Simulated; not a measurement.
This input was run:

```
crystal:
  lattice:
    - [3.053, 0.0, 0.0]
    - [0.0, 3.053, 0.0]
    - [0.0, 0.0, 3.389]
  atoms:
    - { symbol: Ta, position: [0.5, 0.5, 0.5] }
    - { symbol: Ru, position: [0.0, 0.0, 0.0] }
kpoints:
  mp_grid: { grid: [13, 13, 12] }
  band_path:
    path:
      - [0.0, 0.0, 0.0]
      - [0.0, 0.5, 0.0]
      - [0.5, 0.5, 0.0]
      - [0.0, 0.0, 0.0]
      - [0.0, 0.0, 0.5]
      - [0.0, 0.5, 0.5]
      - [0.5, 0.5, 0.5]
      - [0.0, 0.0, 0.5]
      - [0.0, 0.5, 0.0]
    npoints: 8
scf:
  occupations: { method: fermi_dirac, width: 0.08 }
hamiltonian:
  xc: pbe
  pseudopotentials: { kind: all_electron, lapw: { basis_error: 0.00025 } }
output:
  forces: true
  stress: true
  eigenvalues: true
  populations: true
  dos: { projected: true, de: 0.2, e_range: [-14, 8] }
```

Predict the main features of the band structure and density of states. The path is Γ–X–M–Γ–Z–R–A–Z–X.

A metal: 4 bands cross the Fermi level along this path. Bands cross the Fermi level on every line of the path. At Z the nearest levels lie 0.85 eV below and 0.06 eV above the Fermi level. The density of states at the Fermi level is about 2 per eV and cell (mean within 0.25 eV), or 1 per atom.

Spin-orbit coupling is left out, which matters for Ta.

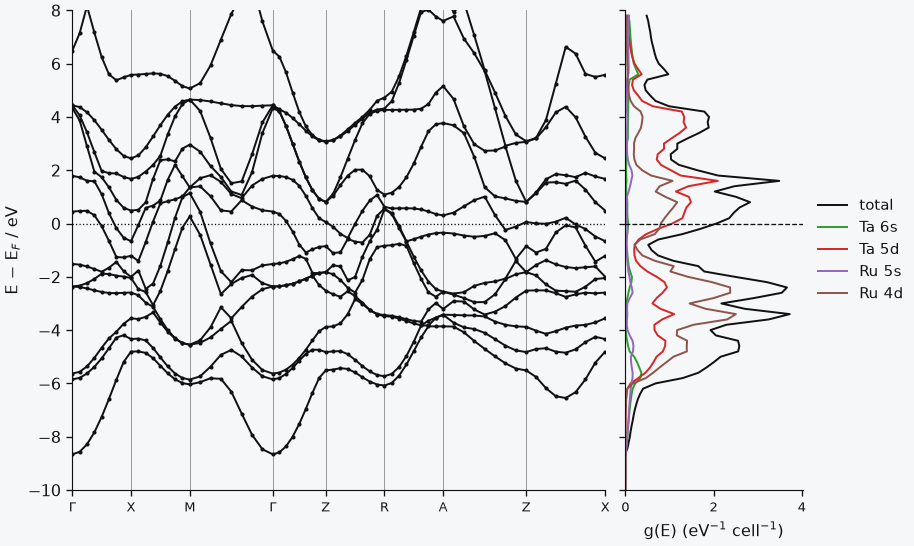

Band structure and density of states. Energies are counted from the Fermi level. The path runs straight from each named point to the next. The partial curves are projected on atomic shells.

Simulated data, not a measurement (program: the program).

Run time: the run behind this (2 atoms in its input) took 2.1 min of wall time on one thread (processor not recorded). The program was a development build.
